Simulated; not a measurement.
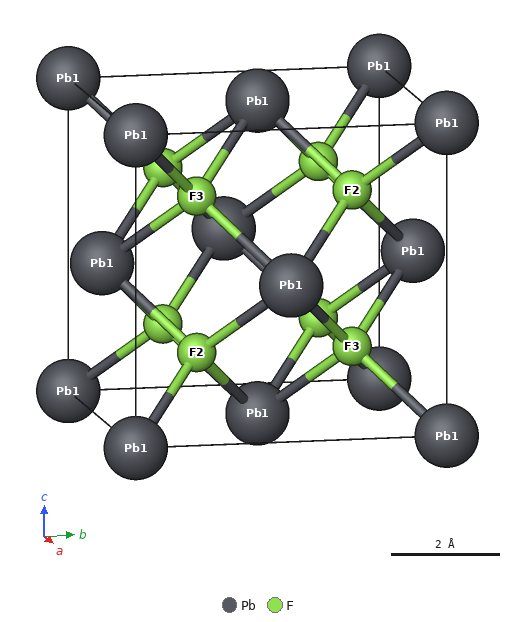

Figure 1. The structure as given in the input (ball-and-stick view of the cell 4 times as large as that of the calculation, set on its symmetry axes, seen slightly off an axis; atoms are numbered from 1 in the order of the input).

# Geometry relaxation, with input and output: PbF2 (part 1 of 3)

PbF2 (Fm-3m, 3 atoms in the cell), computed with DFT, PBE, plane waves, PAW, spin-polarised.

The structure derives from a Materials Project entry. Some settings of this run were made unusual or wrong on purpose. Figures and captions count atoms from 1; the log counts them from 0 in places.

### Input
```yaml
crystal:
  lattice:
    - [0.0, 2.9579484323, 2.9579484323]
    - [2.9579484323, 0.0, 2.9579484323]
    - [2.9579484323, 2.9579484323, 0.0]
  atoms:
    - { symbol: Pb, position: [0.0, 0.0, 0.0] }
    - { symbol: F, position: [0.75, 0.75, 0.75] }
    - { symbol: F, position: [0.25, 0.25, 0.25] }
basis:
  ecutwfc: 420
kpoints:
  mp_grid: { grid: [6, 6, 6] }
hamiltonian:
  xc: pbe
scf:
  occupations: { method: gaussian, width: 0.02 }
  max_iter: 50
output:
  forces: true
  eigenvalues: true
  stress: true
relax:
  adjacent_minimum: "off"
  f_tol: 0.005
  max_steps: 80
  cell: { stress_tol: 0.05 }
magnetization:
  spin_polarized: true
  initial_magnetization: 40
```

Launched with:
```bash
dft run input.yaml --threads 8 --pin off --max-ram 14336MiB --backend cpu --events-out ev --progress --plain --runs-dir out
```

### What the program printed
```
The last accepted step is kept in [file] (removed where the run ends without a failure and the disk answers)
Engine: dft, aarch64-unknown-linux-gnu
Pseudopotentials: kind: paw
Pseudopotential: Pb, paw, valence charge 14, recommended cutoff 420 eV (normal), Pb.paw
Pseudopotential: F, paw, valence charge 7, recommended cutoff 420 eV (normal), F.paw
Functional definition: PBE
  parameter kappa = 0.804
  parameter beta = 0.06672455060314922
  exchange = pbe_x(kappa = kappa, mu = beta*pi^2/3)
  correlation = pbe_c(beta = beta)
Crystal: 3 atoms, lattice volume = 51.761 Å³
Basis set: ecut = 420 eV, 965 PW (Γ), exchange–correlation on 60×60×60 points (8 copies of the dense FFT grid, shifted against one another)
Bands: 41, of which v1, the nominal top of the filled ones, is band 14 counted from 1 (13 counted from 0)
Symmetry: 48 space group operations
Space group: Fm-3m (ITA 225), of the structure as read, at distance tolerance 3.7e-5 Å
Magnetic group: BNS 225.116 (UNI 1618), of the structure as read, at distance tolerance 3.7e-5 Å
k-points: 16 of 216
Non-local potential: Pb, projectors of the file, l = 0: 2, l = 1: 2, l = 2: 2, l = 3: 2
Non-local potential: F, projectors of the file, l = 0: 2, l = 1: 2, l = 2: 1
PAW form: soft (Blöchl's): semilocal exchange-correlation on the pseudo side does not see the compensation charge
PAW one-centre angular grid: Pb, 590 points (default); XC on 64 Gauss nodes
PAW one-centre angular grid: F, 110 points (default); XC on 64 Gauss nodes
Initial density: superposition of atomic densities (chi_scale 0.1, normalization cell, long waves kept (reshape's long-wave potential 0.01 eV rms))
Starting moments: Σ|m| = 40 μB on 3 of 3 sites
Initial wavefunctions: pseudopotential atomic-orbital guess
Functional: x = pbe(κ = 0.804, μ = 0.2195149727645171), c = pbe(β = 0.06672455060314922)
SCF iter   1: F=—  HF=-13468.443857 eV  |F-HF|=—  |Δ(HF+E_count)|=         —  Δρ=5.72e-1 (↑5.72e-1 ↓4.70e-1)  dr2=4.30e1  dr2_m=1.22e2  M=6.000 μB ∫|m|=6.001 μB  β_m=0.30  ethr=3.10e-3  ⟨swp⟩=8.8  Hψ=7391  notcnv=0  defer=30
preconditioner: auto → none  [insulator: Δε(μ)=0.097 eV  Ē_g=31.291 eV  σ=0.020 eV  W_gap=0.52  n_scr=14 (ndim 8)  ℏωp=26.3 eV  f_vac=0.060  D(μ)=0.88/eV (n_scr^D=0)  ε∞_Penn≈1.7]
SCF iter   2: F=—  HF=-13490.640610 eV  |F-HF|=—  |Δ(HF+E_count)|=    2.22e1  Δρ=5.49e-1 (↑4.20e-1 ↓5.49e-1)  dr2=1.46e1  dr2_m=1.09e2  M=0.000 μB ∫|m|=1.557 μB  β_m=0.30  ethr=3.10e-3  ⟨swp⟩=4.1  Hψ=3444  notcnv=0  defer=335
SCF iter   3: F=—  HF=-13508.183919 eV  |F-HF|=—  |Δ(HF+E_count)|=    1.75e1  Δρ=3.73e-1 (↑3.08e-1 ↓3.73e-1)  dr2=4.58e0  dr2_m=5.44e1  M=0.000 μB ∫|m|=1.257 μB  β_m=0.30  ethr=3.10e-3  ⟨swp⟩=3.1  Hψ=2566  notcnv=0  defer=336
SCF iter   4: F=—  HF=-13516.064420 eV  |F-HF|=—  |Δ(HF+E_count)|=    7.88e0  Δρ=2.45e-1 (↑2.39e-1 ↓2.45e-1)  dr2=3.35e-1  dr2_m=2.78e1  M=0.000 μB ∫|m|=1.054 μB  β_m=0.30  ethr=3.10e-3  ⟨swp⟩=3.1  Hψ=2524  notcnv=0  defer=334
SCF iter   5: F=—  HF=-13520.428775 eV  |F-HF|=—  |Δ(HF+E_count)|=    4.36e0  Δρ=1.83e-1 (↑1.65e-1 ↓1.83e-1)  dr2=3.20e-1  dr2_m=1.43e1  M=0.000 μB ∫|m|=0.804 μB  β_m=0.30  ethr=1.20e-3  ⟨swp⟩=2.6  Hψ=2286  notcnv=0  defer=337
SCF iter   6: F=—  HF=-13522.481984 eV  |F-HF|=—  |Δ(HF+E_count)|=    2.05e0  Δρ=1.28e-1 (↑1.28e-1 ↓1.23e-1)  dr2=2.05e-2  dr2_m=7.45e0  M=0.000 μB ∫|m|=0.648 μB  β_m=0.30  ethr=1.14e-3  ⟨swp⟩=2.7  Hψ=1787  notcnv=0  defer=337
SCF iter   7: F=—  HF=-13523.529832 eV  |F-HF|=—  |Δ(HF+E_count)|=    1.05e0  Δρ=9.23e-2 (↑9.06e-2 ↓9.23e-2)  dr2=2.23e-3  dr2_m=3.97e0  M=0.000 μB ∫|m|=0.498 μB  β_m=0.30  ethr=7.31e-5  ⟨swp⟩=3.0  Hψ=2477  notcnv=0  defer=340
SCF iter   8: F=—  HF=-13524.076030 eV  |F-HF|=—  |Δ(HF+E_count)|=   5.46e-1  Δρ=6.81e-2 (↑6.81e-2 ↓6.54e-2)  dr2=4.99e-3  dr2_m=2.12e0  M=0.000 μB ∫|m|=0.389 μB  β_m=0.30  ethr=7.96e-6  ⟨swp⟩=2.8  Hψ=2103  notcnv=0  defer=340
Mixer restart at iter 8: flushing history
spin-set hold released at iteration 8 (site moments contracting): the magnetisation degrees of freedom join the quasi-Newton model from the next iteration; the mixer history was flushed
SCF iter   9: F=—  HF=-13524.357668 eV  |F-HF|=—  |Δ(HF+E_count)|=   2.82e-1  Δρ=4.93e-2 (↑4.87e-2 ↓4.93e-2)  dr2=1.52e-4  dr2_m=1.14e0  M=0.000 μB ∫|m|=0.302 μB  β_m=0.65  ethr=7.96e-6  ⟨swp⟩=2.2  Hψ=2142  notcnv=0  defer=340
SCF iter  10: F=—  HF=-13524.699434 eV  |F-HF|=—  |Δ(HF+E_count)|=   3.42e-1  Δρ=1.01e-2 (↑1.01e-2 ↓4.35e-3)  dr2=7.01e-2  dr2_m=4.57e-3  M=0.000 μB ∫|m|=0.040 μB  β_m=0.52  ethr=5.44e-7  ⟨swp⟩=3.6  Hψ=3093  notcnv=0  defer=340
SCF iter  11: F=—  HF=-13524.680888 eV  |F-HF|=—  |Δ(HF+E_count)|=   1.85e-2  Δρ=2.92e-3 (↑2.10e-3 ↓2.92e-3)  dr2=3.49e-4  dr2_m=2.95e-3  M=0.000 μB ∫|m|=0.032 μB  β_m=0.75  ethr=5.44e-7  ⟨swp⟩=3.1  Hψ=2998  notcnv=0  defer=343
SCF iter  12: F=—  HF=-13524.682651 eV  |F-HF|=—  |Δ(HF+E_count)|=   1.76e-3  Δρ=8.11e-4 (↑8.11e-4 ↓7.98e-4)  dr2=1.85e-7  dr2_m=3.07e-4  M=0.000 μB ∫|m|=0.011 μB  β_m=0.87  ethr=5.44e-7  ⟨swp⟩=2.2  Hψ=1927  notcnv=0  defer=336
SCF iter  13: F=—  HF=-13524.682838 eV  |F-HF|=—  |Δ(HF+E_count)|=   1.87e-4  Δρ=2.68e-5 (↑2.68e-5 ↓2.15e-5)  dr2=1.16e-7  dr2_m=2.43e-7  M=0.000 μB ∫|m|=0.001 μB  β_m=0.77  ethr=6.61e-10  ⟨swp⟩=3.0  Hψ=1881  notcnv=0  defer=336
SCF iter  14: F=—  HF=-13524.690370 eV  |F-HF|=—  |Δ(HF+E_count)|=   7.53e-3  Δρ=2.71e-5 (↑2.49e-6 ↓2.71e-5)  dr2=2.07e-7  dr2_m=9.32e-8  M=0.000 μB ∫|m|=0.000 μB  β_m=0.62  ethr=3.57e-10  ⟨swp⟩=14.8  Hψ=8968  notcnv=0
SCF iter  15: F=—  HF=-13524.690370 eV  |F-HF|=—  |Δ(HF+E_count)|=   1.72e-7  Δρ=1.56e-5 (↑1.67e-6 ↓1.56e-5)  dr2=5.25e-8  dr2_m=3.30e-8  M=0.000 μB ∫|m|=0.000 μB  β_m=0.81  ethr=3.57e-10  ⟨swp⟩=1.8  Hψ=3157  notcnv=0
SCF iter  16: F=—  HF=-13524.690369 eV  |F-HF|=—  |Δ(HF+E_count)|=   1.21e-6  Δρ=5.36e-5 (↑3.36e-6 ↓5.36e-5)  dr2=8.28e-7  dr2_m=3.63e-7  M=0.000 μB ∫|m|=0.000 μB  β_m=0.61  ethr=1.87e-10  ⟨swp⟩=6.2  Hψ=5121  notcnv=0  recentre
SCF iter  17: F=—  HF=-13524.690370 eV  |F-HF|=—  |Δ(HF+E_count)|=   1.39e-6  Δρ=2.86e-6 (↑1.95e-7 ↓2.86e-6)  dr2=2.40e-9  dr2_m=1.01e-9  M=0.000 μB ∫|m|=0.000 μB  β_m=0.81  ethr=1.87e-10  ⟨swp⟩=3.7  Hψ=4205  notcnv=0
SCF iter  18: F=—  HF=-13524.690370 eV  |F-HF|=—  |Δ(HF+E_count)|=   3.78e-9  Δρ=8.25e-7 (↑4.57e-8 ↓8.25e-7)  dr2=2.00e-10  dr2_m=8.26e-11  M=0.000 μB ∫|m|=0.000 μB  β_m=0.90  ethr=8.57e-12  ⟨swp⟩=2.0  Hψ=1888  notcnv=0
SCF iter  19: F=-13524.690370 eV  HF=-13524.690370 eV  |F-HF|=0.00e0  |Δ(HF+E_count)|=  3.44e-10  Δρ=7.36e-8 (↑4.72e-9 ↓7.36e-8)  dr2=1.54e-12  dr2_m=6.87e-13  M=0.000 μB ∫|m|=0.000 μB  ethr=1.00e-12  ⟨swp⟩=2.0  Hψ=1888  notcnv=0
WARN: the starting moments were not kept: the SCF closed with an absolute magnetisation of 5.1e-7 μB, where they sum to 40 μB in size (3 sites). That is at most 0.1 of that sum. Measured as dr2_m measures the in/out step, that magnetisation stands 5.4e-14 eV from none, at or under the dr2_threshold of 1.0e-7 eV: it is no larger than a step whose dr2_m would equal this threshold. The system may hold no moment; this SCF shows only that its start led to no more than that. To try another start: raise the starting moments (crystal.atoms[].spin, magnetization.per_species, magnetization.initial_magnetization, or on a non-collinear deck that types none of these the spinor_matrix: blocks that start its atoms; where the total moment is fixed, keep their sum and leave initial_magnetization as it is; typed ones take the place of any that the run laid by itself, positive ones on a crystal's lanthanoids without a Hubbard term where scf.initial_density.shell_occupations: [] is typed) or, if the notice of its spin-set hold's release reads "site moments contracting" or "site moments show no strong build", lengthen the hold (scf.mixing.spin_hold: { on: { confirm: 4 } }). Each may lead to a state that holds a moment. A second SCF, from the converged charge density, with the starting moments and any scf.initial_density.shell_occupations laid on it anew, would have followed, and was not run: the deck does not ask for one (magnetization.retry_lost_moments is false, the default). To let it run, set magnetization.retry_lost_moments: true and run the deck again, where that key's refused combinations let it; where memory then withholds it, that run's warning says so.
SCF 1 converged in 19 iterations: F = -13524.690370 eV  dr2 = 1.54e-12
  greatest PAW one-centre occupation: 0.984 electrons in one spin orbital (limit 2), on the Pb atom at site 0 (counted from 0), in its partial waves of l = 2
relax step   1: F+E_penalty+E_count = -13524.69037020 eV  Δ(F+E_penalty+E_count) = +0.000e0 eV  max|allowed force component| = 1.079e-17 eV/Å  Δτ_max = 0.0000 Å  P = +3.148 GPa  Ω = 51.761 Å³  (19 SCF iters, dr2 threshold 1.00e-7 eV, accepted)
Crystal: 3 atoms, lattice volume = 55.582 Å³
Basis set: ecut = 420 eV, 1067 PW (Γ), exchange–correlation on 60×60×60 points (8 copies of the dense FFT grid, shifted against one another)
Initial density: handed on by an earlier stage of this run
Starting moments: Σ|m| = 40 μB on 3 of 3 sites; this step starts from the density that it was given
Initial wavefunctions: those handed on with the density
iter 1 solved again at ethr=6.14e-5 eV; its pass at ethr=3.10e-3 eV (dr2=1.72e-2 eV) is discarded
SCF iter   1: F=—  HF=-13524.350880 eV  |F-HF|=—  |Δ(HF+E_count)|=         —  Δρ=3.21e-2 (↑3.21e-2 ↓3.15e-2)  dr2=1.72e-2  dr2_m=5.13e-1  M=0.000 μB ∫|m|=0.102 μB  β_m=0.30  ethr=6.14e-5  ⟨swp⟩=3.2  Hψ=6761  notcnv=0
preconditioner: auto → none  [insulator: Δε(μ)=3.931 eV  Ē_g=31.285 eV  σ=0.020 eV  W_gap=1.00  n_scr=14 (ndim 8)  ℏωp=26.4 eV  f_vac=0.145  D(μ)=0.00/eV (n_scr^D=0)  ε∞_Penn≈1.7]
SCF iter   2: F=—  HF=-13524.516514 eV  |F-HF|=—  |Δ(HF+E_count)|=   1.66e-1  Δρ=2.24e-2 (↑2.18e-2 ↓2.24e-2)  dr2=4.40e-3  dr2_m=2.48e-1  M=0.000 μB ∫|m|=0.076 μB  β_m=0.62  ethr=6.14e-5  ⟨swp⟩=3.9  Hψ=2954  notcnv=0
SCF iter   3: F=—  HF=-13524.694247 eV  |F-HF|=—  |Δ(HF+E_count)|=   1.78e-1  Δρ=5.40e-3 (↑4.72e-3 ↓5.40e-3)  dr2=3.57e-2  dr2_m=8.47e-4  M=0.000 μB ∫|m|=0.013 μB  β_m=0.48  ethr=1.57e-5  ⟨swp⟩=4.1  Hψ=3668  notcnv=0  defer=10
SCF iter   4: F=—  HF=-13524.684984 eV  |F-HF|=—  |Δ(HF+E_count)|=   9.26e-3  Δρ=1.02e-3 (↑1.02e-3 ↓9.68e-4)  dr2=4.13e-5  dr2_m=4.96e-4  M=0.000 μB ∫|m|=0.010 μB  β_m=0.69  ethr=1.57e-5  ⟨swp⟩=2.7  Hψ=2726  notcnv=0  defer=187
SCF iter   5: F=—  HF=-13524.685247 eV  |F-HF|=—  |Δ(HF+E_count)|=   2.64e-4  Δρ=3.41e-4 (↑2.72e-4 ↓3.41e-4)  dr2=4.01e-6  dr2_m=4.73e-5  M=0.000 μB ∫|m|=0.003 μB  β_m=0.84  ethr=1.48e-7  ⟨swp⟩=2.0  Hψ=2103  notcnv=0  defer=208
SCF iter   6: F=—  HF=-13524.685338 eV  |F-HF|=—  |Δ(HF+E_count)|=   9.07e-5  Δρ=4.63e-5 (↑4.63e-5 ↓2.83e-5)  dr2=5.14e-7  dr2_m=5.83e-7  M=0.000 μB ∫|m|=0.000 μB  β_m=0.87  ethr=1.43e-8  ⟨swp⟩=2.0  Hψ=1426  notcnv=0  defer=208
iter 7 did not close the SCF: its close was put off for a magnetic moment that had not settled (scf_convergence_deferred on its scf_iter line)
SCF iter   7: F=-13524.685338 eV  HF=-13524.685338 eV  |F-HF|=8.10e-8  |Δ(HF+E_count)|=   1.06e-7  Δρ=1.29e-5 (↑1.17e-5 ↓1.29e-5)  dr2=1.09e-7  dr2_m=4.75e-8  M=0.000 μB ∫|m|=0.000 μB  β_m=0.84  ethr=1.07e-9  ⟨swp⟩=9.7  Hψ=7119  notcnv=0
iter 8 did not close the SCF: its close was put off for a magnetic moment that had not settled (scf_convergence_deferred on its scf_iter line)
SCF iter   8: F=-13524.685338 eV  HF=-13524.685338 eV  |F-HF|=1.01e-9  |Δ(HF+E_count)|=   2.73e-8  Δρ=1.46e-6 (↑4.05e-7 ↓1.46e-6)  dr2=9.51e-10  dr2_m=3.31e-10  M=0.000 μB ∫|m|=0.000 μB  β_m=0.85  ethr=3.88e-10  ⟨swp⟩=2.5  Hψ=3724  notcnv=0
SCF iter   9: F=-13524.685338 eV  HF=-13524.685338 eV  |F-HF|=1.09e-11  |Δ(HF+E_count)|=  3.86e-10  Δρ=5.08e-8 (↑5.04e-8 ↓5.08e-8)  dr2=3.72e-13  dr2_m=1.20e-12  M=0.000 μB ∫|m|=0.000 μB  ethr=3.40e-12  ⟨swp⟩=1.0  Hψ=2778  notcnv=0
the starting moments were not kept: the SCF closed with an absolute magnetisation of 9.3e-7 μB, where they sum to 40 μB in size (3 sites). That is at most 0.1 of that sum. Measured as dr2_m measures the in/out step, that magnetisation stands 3.1e-13 eV from none, at or under the dr2_threshold of 3.0e-7 eV: it is no larger than a step whose dr2_m would equal this threshold.
SCF 2 converged in 9 iterations: F = -13524.685338 eV  dr2 = 3.72e-13
relax step   2: F+E_penalty+E_count = -13524.68533817 eV  Δ(F+E_penalty+E_count) = +5.032e-3 eV  max|allowed force component| = 5.243e-17 eV/Å  Δτ_max = 0.0000 Å  P = -2.382 GPa  Ω = 55.582 Å³  energy of the carried Pulay correction = -1.073e-2 eV  (9 SCF iters, dr2 threshold 3.00e-7 eV, accepted)
Crystal: 3 atoms, lattice volume = 53.869 Å³
iter 1 solved again at ethr=1.14e-5 eV; its pass at ethr=3.10e-3 eV (dr2=3.18e-3 eV) is discarded
```

Timing: the run behind this (3 atoms in its input) took 5.8 s (wall time) on 8 threads of Arm Neoverse V1, with a peak memory of 0.39 GiB. The host was shared, so the time is rough. The program was a development build.
